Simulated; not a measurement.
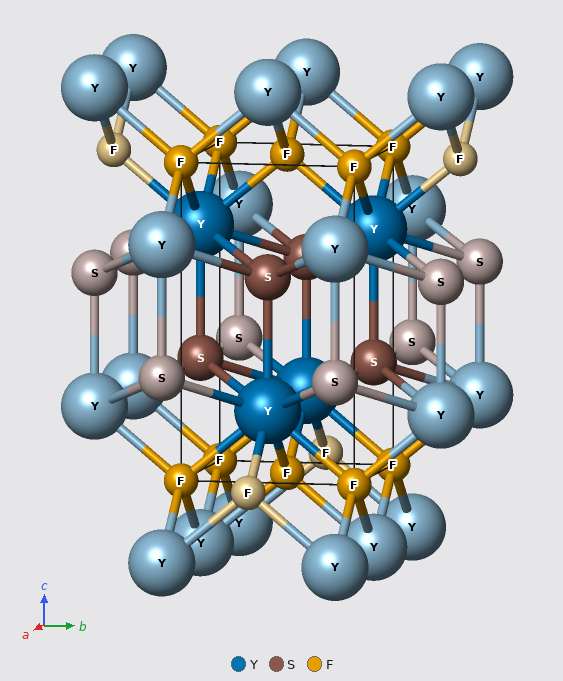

Structure drawing (ball-and-stick), viewed slightly off an axis. The lines enclose the conventional unit cell; boundary atoms appear with their images. Atoms just outside the outline that bond to atoms inside are added, in fainter colours.

YSF, PbFCl type, space group P4/nmm (No. 129), a = 3.777 Å, b = 3.777 Å, c = 6.820 Å, α = 90.00°, β = 90.00°, γ = 90.00°. It goes back to a structure listed in the Materials Project. Earlier steps of the study, as a rule a relaxation of our own, may have changed the cell and positions, so they can lie some per cent off the listed ones. A calculation with the program used it as input.

This one geometry was computed with an electronic-structure code (DFT, plane waves, PAW) at six levels of theory: LDA, HSE06, dielectric-dependent PBE0 (fraction 1/eps_inf of PBE), r2SCAN, PBE0 and PBE with spin-orbit coupling. It was relaxed beforehand with r2SCAN.

Q: Which level gives the highest pressure at this volume, and what does that say about its equilibrium volume?

A: Highest: PBE with spin-orbit coupling (1.5 GPa), which points to the largest equilibrium volume. Lowest, with the smallest volume: LDA (-6.5 GPa). Levels within 0.5 GPa of each other can't be told apart.

Q: How does the band gap change with the level of theory?

A: LDA: a gap of 1.18 eV, direct; PBE with spin-orbit coupling: a gap of 1.30 eV, direct; r2SCAN: a gap of 1.77 eV, direct; HSE06: a gap of 2.28 eV, direct; dielectric-dependent PBE0 (fraction 1/eps_inf of PBE): a gap of 2.45 eV, direct; PBE0: a gap of 2.99 eV, direct.

Q: Collect the results in a table.

A:
| level | cutoff (eV) | k-mesh of the run's cell | gap (eV) | pressure (GPa) |
| --- | --- | --- | --- | --- |
| LDA | 420 | 8×8×4 | 1.18 | -6.5 |
| HSE06 | 420 | 4×4×2 | 2.28 | -0.4 |
| dielectric-dependent PBE0 (fraction 1/eps_inf of PBE) | 420 | 4×4×2 | 2.45 | 0.1 |
| r2SCAN | 500 | 8×8×4 | 1.77 | 0.0 |
| PBE0 | 420 | 4×4×2 | 2.99 | -0.5 |
| PBE with spin-orbit coupling | 420 | 8×8×4 | 1.30 | 1.5 |

Gaps are taken on the k-mesh, the band path or extra points of each run.

Cost: 6 timed runs behind this (inputs of 6 atoms) needed 2.2 to 41 s of wall time each (median 21 s), on 4 threads of Arm Neoverse V2. Of these: LDA single point, 2.2 s; r2SCAN single point, 5.6 s; HSE06 single point, 22 s; PBE0 single point, 25 s. Launch command: `dft run input.yaml --threads 4 --pin off --max-ram 5529MiB --backend cpu --events-out ev --progress --plain --runs-dir out`. This isn't a like-for-like benchmark. The hosts were shared, so the times are rough. The program was a development build.
